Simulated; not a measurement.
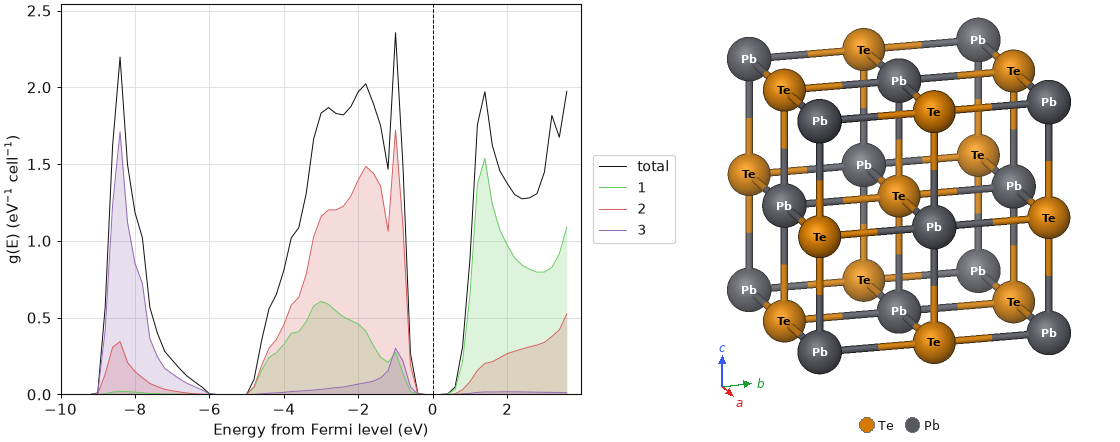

Density of states, beside the structure. Energies are counted from the Fermi level. The partial curves are projected on Löwdin-orthogonalised atomic shells.

Calculation on TePb, space group Fm-3m, 2 atoms in the cell.

Method: DFT, PBE, PAW with the program's default frozen-core files, scalar-relativistic, no spin polarisation, 10×10×10 k mesh, 420 eV cutoff, Fermi-Dirac smearing of 0.03 eV.

**Assign each number in the legend. The candidates: Pb 6p, Pb 6s, Te 5p.**

1 is Pb 6p; 2 is Te 5p; 3 is Pb 6s.

**Metal or insulator, going by the density of states?**

There is a gap; over the k points computed it is 0.72 eV.

Spin-orbit coupling is left out, which matters for Pb and Te.

Run time: the run behind this (2 atoms in its input) took 32 s (wall time) on one thread of Intel Xeon Platinum 8259CL (Skylake/Cascade Lake), with a peak memory of 0.51 GiB. The host was shared with other jobs. The program was a development build.
